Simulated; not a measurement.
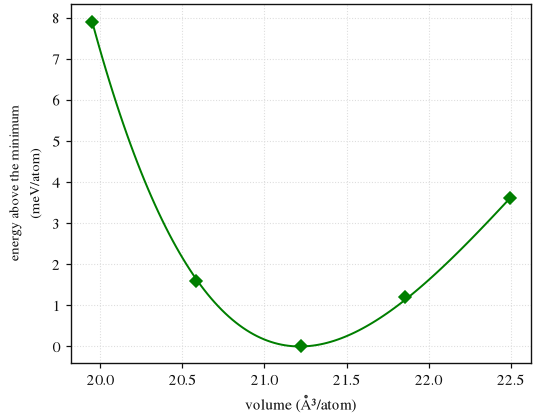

The plot gives the computed energy above the minimum against volume.

Method: third-order Birch-Murnaghan fit to density functional energies at scaled volumes of the given relaxed cell, shape and atoms relaxed at each volume (as far as symmetry leaves them free); energies count from the fitted minimum; plane waves with PAW datasets, Γ-centred k mesh. Level: r2SCAN, no spin polarisation.

Question: For which of these solids was it computed?
A. ZrAsRu, P-62m (No. 189)
B. ZrGeS, P4/nmm (No. 129)
C. HfS₃, P2_1/m (No. 11)

Answer: C, HfS₃: energy above the minimum from 0.0 meV/atom to 7.9 meV/atom, V0 21.22 Å³/atom, B0 23.1 GPa. The others give: ZrGeS, energy above the minimum from 0.0 meV/atom to 28.4 meV/atom, V0 17.81 Å³/atom, B0 127 GPa; ZrAsRu, energy above the minimum from 0.0 meV/atom to 41.3 meV/atom, V0 16.41 Å³/atom, B0 200 GPa.

For HfS₃, limits of the calculation: pressure derivative unusual.

Timing: 12 of the runs behind this (inputs of 6 to 9 atoms) needed 2 to 4.3 min of wall time each (median 3 min), on 2 threads of Arm Neoverse V1 or Arm Neoverse V2. The hosts were shared with other jobs. The program was a development build.
